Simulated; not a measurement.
## Zn7F16: single-point calculation (part 2 of 2)

The same run, continued: Zn7F16 (defect cell, 23 atoms in the cell); DFT PBE, scalar-relativistic, plane waves, PAW, no spin polarisation; cutoff 420 eV, 4×4×4 k-mesh, Gaussian smearing of 0.05 eV. The structure derives from an entry of the Crystallography Open Database. It belongs to a series of runs on one base structure; here: half-way along the straight path, unrelaxed.

Geometry of the input (Å; fractional positions):
```
4.8003  -4.8003  0.0000
-4.8003  -4.8003  0.0000
0.0000  4.8003  -6.3504
Zn 0.1250  1.1250  0.2500
Zn 0.7541  0.7541  0.5083
Zn 0.4959  0.4959  -0.0083
Zn 0.6250  0.1250  0.2500
Zn 0.3717  0.8717  0.7435
Zn 0.1250  0.6250  0.2500
Zn 0.8783  0.3783  0.7565
F  0.7539  0.4490  0.5079
F  0.4961  0.1911  -0.0079
F  0.2461  0.9362  0.4921
F  0.0039  0.6941  0.0079
F  0.3428  0.1250  0.2500
F  0.0726  0.8693  0.7386
F  0.8137  0.6250  0.2500
F  0.5840  0.3807  0.7614
F  0.7539  0.0589  0.5079
F  0.4961  0.8010  -0.0079
F  0.2461  0.5559  0.4921
F  0.0039  0.3138  0.0079
F  0.9072  0.1250  0.2500
F  0.6660  0.8693  0.7386
F  0.4363  0.6250  0.2500
F  0.1774  0.3807  0.7614
```

**Output, continued**
```
--- Forces (eV/Å), atoms counted from 1 ---
  atom   1  Zn    -0.00000000     0.00000000     0.00000000
  atom   2  Zn     0.00000000     0.00000000    -0.58577727
  atom   3  Zn    -0.00000000     0.00000000     0.58577727
  atom   4  Zn    -0.00000000     0.00000000     0.00000000
  atom   5  Zn     0.00000000     0.00000000     0.16526834
  atom   6  Zn    -0.00000000    -0.00000000     0.00000000
  atom   7  Zn    -0.00000000     0.00000000    -0.16526834
  atom   8  F      0.07985775     0.07985775     0.17855180
  atom   9  F      0.07985775     0.07985775    -0.17855180
  atom  10  F     -0.01296916    -0.01296916     0.40727009
  atom  11  F     -0.01296916    -0.01296916    -0.40727009
  atom  12  F      9.47203674    -9.47203674     0.00000000
  atom  13  F      0.24484184    -0.24484184     0.32332922
  atom  14  F     -0.07564841     0.07564841     0.00000000
  atom  15  F      0.24484184    -0.24484184    -0.32332922
  atom  16  F     -0.07985775    -0.07985775     0.17855180
  atom  17  F     -0.07985775    -0.07985775    -0.17855180
  atom  18  F      0.01296916     0.01296916     0.40727009
  atom  19  F      0.01296916     0.01296916    -0.40727009
  atom  20  F     -9.47203674     9.47203674    -0.00000000
  atom  21  F     -0.24484184     0.24484184     0.32332922
  atom  22  F      0.07564841    -0.07564841    -0.00000000
  atom  23  F     -0.24484184     0.24484184    -0.32332922
  max |Σ_I F_I| component: 1.42e-15 eV/Å
--- Stress (GPa, compression-positive) ---
       11.183990     -11.468840       0.000000
      -11.468840      11.183990       0.000000
        0.000000       0.000000      -4.052113
  P = ⅓ Tr σ = 6.1053 GPa (61.053 kbar)
--- Band table (eV; the first three rows and the last of 18) ---
  k-point 0: bands = ["-21.7430", "-20.9230", "-19.2742", "-18.9980", "-18.9743", "-18.8143", "-18.7828", "-18.7676", "-18.6643", "-18.5689", "-18.3229", "-18.2926", "-18.2416", "-18.1976", "-18.1147", "-18.0801", "-7.0545", "-4.5732", "-4.5350", "-3.5201", "-3.4803", "-3.2389", "-3.1823", "-2.9782", "-2.9345", "-2.8035", "-2.7725", "-2.7147", "-2.6976", "-2.5964", "-2.5703", "-2.5396", "-2.4297", "-2.3188", "-2.2552", "-2.1808", "-2.1271", "-2.0714", "-2.0158", "-2.0103", "-1.9226", "-1.8979", "-1.8764", "-1.8715", "-1.8670", "-1.8385", "-1.8376", "-1.7732", "-1.6481", "-1.6433", "-1.6371", "-1.6135", "-1.5715", "-1.5456", "-1.4547", "-1.3384", "-1.2974", "-1.2773", "-0.9909", "-0.8224", "-0.7277", "-0.6738", "-0.5609", "-0.4581", "-0.4566", "-0.3965", "-0.2083", "-0.0109", "0.0063", "0.0476", "0.2202", "0.2776", "0.4663", "0.4988", "0.5013", "0.6109", "0.6236", "0.6316", "0.6722", "0.7153", "0.8554", "0.9141", "0.9324", "0.9615", "0.9794", "1.0060", "1.1434", "1.1536", "1.1732", "1.1814", "1.3011", "1.3041", "1.3872", "1.4312", "1.4606", "1.4619", "1.6408", "1.7875", "1.7917", "6.1776", "9.4790", "9.7976", "9.9685", "9.9693", "10.5575", "11.2470", "11.7390", "11.9100", "12.1520", "12.1825", "12.7912", "12.9818", "13.2155", "14.0862", "14.3921", "14.6676", "15.5330", "15.5525", "15.6803", "15.8925", "15.9273"]
  k-point 1: bands = ["-21.7429", "-20.9230", "-19.2535", "-19.0266", "-18.9813", "-18.8144", "-18.7844", "-18.7661", "-18.6473", "-18.5782", "-18.3227", "-18.2927", "-18.2428", "-18.1890", "-18.1142", "-18.0805", "-7.0544", "-4.5726", "-4.5366", "-3.4797", "-3.4728", "-3.2530", "-3.2169", "-2.9852", "-2.8364", "-2.8134", "-2.7235", "-2.6901", "-2.6851", "-2.5766", "-2.5632", "-2.5141", "-2.4243", "-2.3883", "-2.3200", "-2.2992", "-2.2084", "-2.2075", "-2.1666", "-1.9852", "-1.9619", "-1.9459", "-1.9248", "-1.8826", "-1.7676", "-1.7477", "-1.7449", "-1.7387", "-1.6754", "-1.6313", "-1.6135", "-1.5624", "-1.5586", "-1.5535", "-1.5334", "-1.4074", "-1.2636", "-1.1279", "-0.8216", "-0.7502", "-0.7276", "-0.6706", "-0.6248", "-0.5212", "-0.3987", "-0.3158", "-0.2651", "-0.0627", "0.1190", "0.2500", "0.2719", "0.2760", "0.3140", "0.4198", "0.4376", "0.4881", "0.6840", "0.7083", "0.7475", "0.7657", "0.8641", "0.8673", "0.8895", "0.9440", "0.9623", "1.0202", "1.0231", "1.1181", "1.1883", "1.2056", "1.3098", "1.3815", "1.3940", "1.4017", "1.4019", "1.4234", "1.6337", "1.7384", "1.7475", "6.6248", "9.0461", "9.2438", "9.7432", "10.2534", "10.7590", "11.2737", "11.8036", "11.9821", "12.0230", "12.2372", "13.2680", "13.3015", "13.4948", "14.3419", "14.3805", "14.6481", "14.9157", "15.1193", "15.1489", "15.3857", "15.5845"]
  k-point 2: bands = ["-21.7427", "-20.9230", "-19.2268", "-19.0595", "-18.9892", "-18.8144", "-18.7857", "-18.7648", "-18.6265", "-18.5918", "-18.3226", "-18.2927", "-18.2432", "-18.1815", "-18.1136", "-18.0809", "-7.0542", "-4.5719", "-4.5381", "-3.4790", "-3.4456", "-3.2645", "-3.1852", "-2.9587", "-2.8572", "-2.7953", "-2.7853", "-2.6744", "-2.6335", "-2.5625", "-2.5387", "-2.5013", "-2.4365", "-2.3796", "-2.3556", "-2.3289", "-2.2766", "-2.2246", "-2.1066", "-2.0691", "-2.0427", "-2.0413", "-1.9190", "-1.8908", "-1.8045", "-1.7879", "-1.7457", "-1.7453", "-1.6365", "-1.6010", "-1.5793", "-1.5757", "-1.5580", "-1.5491", "-1.5170", "-1.4353", "-1.2457", "-1.1431", "-0.7736", "-0.7232", "-0.7093", "-0.7087", "-0.4242", "-0.3446", "-0.3298", "-0.1897", "-0.1777", "-0.0459", "0.0135", "0.0999", "0.2342", "0.2740", "0.2742", "0.3957", "0.4042", "0.5656", "0.6927", "0.6996", "0.7174", "0.7238", "0.8006", "0.8661", "0.8857", "0.9290", "1.0119", "1.0689", "1.0761", "1.0856", "1.1310", "1.2023", "1.2591", "1.2931", "1.3454", "1.3921", "1.4497", "1.4699", "1.6400", "1.6863", "1.7233", "7.5271", "7.9515", "9.0626", "9.6814", "10.4003", "10.8569", "11.0942", "11.8456", "12.1469", "12.1685", "12.3130", "13.5211", "13.7001", "14.0214", "14.2183", "14.5329", "14.5532", "14.5829", "14.6126", "14.8611", "15.4188", "15.6269"]
  k-point 17: bands = ["-21.7023", "-20.9769", "-19.1528", "-19.0365", "-18.9962", "-18.9086", "-18.8100", "-18.7696", "-18.5982", "-18.5748", "-18.3392", "-18.3144", "-18.2009", "-18.1945", "-18.1041", "-18.0989", "-6.5793", "-4.5747", "-4.5229", "-4.4857", "-2.9603", "-2.9397", "-2.8867", "-2.8700", "-2.8254", "-2.7798", "-2.7488", "-2.6925", "-2.6778", "-2.6530", "-2.6380", "-2.5746", "-2.5702", "-2.4945", "-2.4620", "-2.4427", "-2.3147", "-2.1295", "-2.0944", "-2.0442", "-2.0162", "-1.9826", "-1.9451", "-1.9322", "-1.9140", "-1.8330", "-1.7215", "-1.7185", "-1.7162", "-1.6373", "-1.6198", "-1.5038", "-1.4526", "-1.4295", "-1.2856", "-1.2252", "-1.1854", "-1.1667", "-1.0085", "-0.9690", "-0.7895", "-0.7711", "-0.7437", "-0.6209", "-0.5741", "-0.4747", "-0.2675", "-0.2114", "-0.1819", "0.0923", "0.2394", "0.2816", "0.3486", "0.5133", "0.5171", "0.5453", "0.5692", "0.5759", "0.6072", "0.7032", "0.8646", "0.8759", "0.9392", "0.9717", "1.0101", "1.0348", "1.0877", "1.2087", "1.2555", "1.2562", "1.3056", "1.4833", "1.5046", "1.5498", "1.5506", "1.7228", "1.7276", "1.8307", "1.8352", "8.5306", "8.5656", "8.6368", "9.5838", "10.2349", "10.2568", "10.3029", "11.7503", "12.6837", "12.9149", "13.2329", "13.2730", "13.3197", "13.5764", "13.7030", "13.9983", "14.1419", "14.7271", "15.2643", "15.4040", "15.4589", "15.7742"]
```

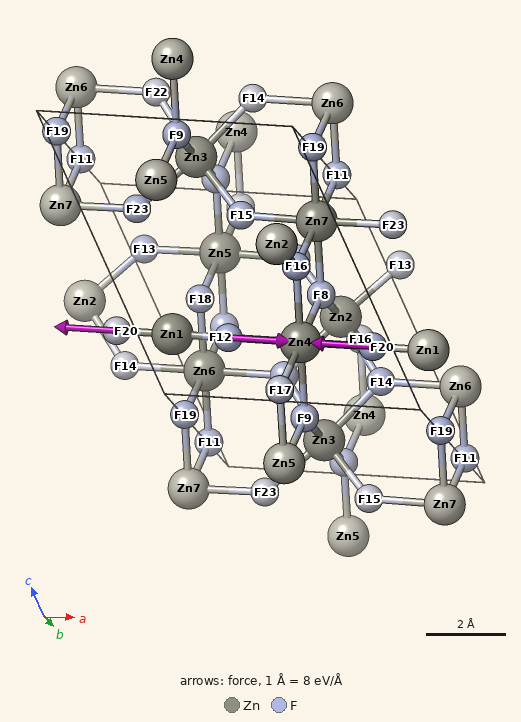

Forces on the atoms as pink arrows (ball-and-stick view of the cell of the calculation, seen at an oblique angle; neighbours outside the cell are drawn fainter; atoms are numbered from 1 in the order of the input); the smallest are left out. The largest act on F12, F20 (13.40 eV/Å). The geometry is not a stationary point of this energy.

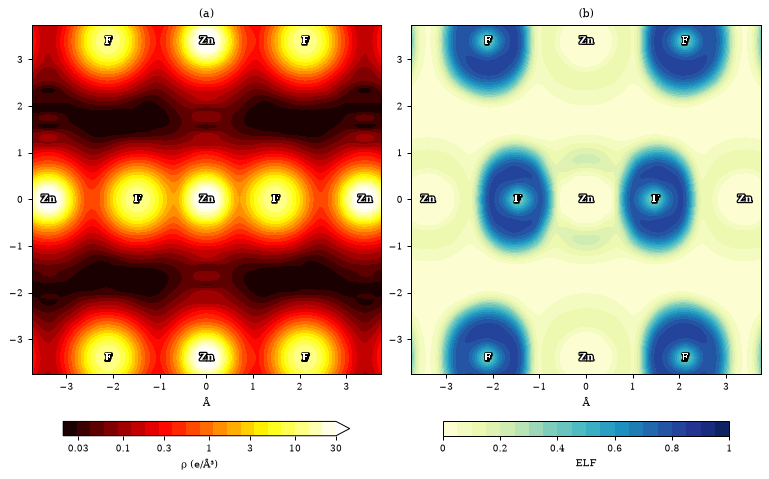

(a) valence pseudo-density; (b) electron localisation function on the (001) plane of the calculation cell. The section cuts through Zn and F sites. Zn–F (1.48 Å): ρ at the midpoint is about 1.7 e/Å³; the ELF is about 0.40 at the midpoint; no shared pair; the contact is polar. Away from the nuclei the density in this plane falls to 0.009 e/Å³ at its lowest. The plotted fields are those of the smooth pseudo-waves, so they aren't physical inside the PAW spheres.

The PBE single point behind this (23 atoms in its input) took 49 s of wall time on 4 threads of Intel Xeon Platinum 8259CL (Skylake/Cascade Lake), with a peak memory of 1.3 GiB. Launch command: `dft run input.yaml --threads 4 --pin off --max-ram 9216MiB --backend cpu --events-out ev --progress --plain --runs-dir out`. The host was shared, and the program was a development build.
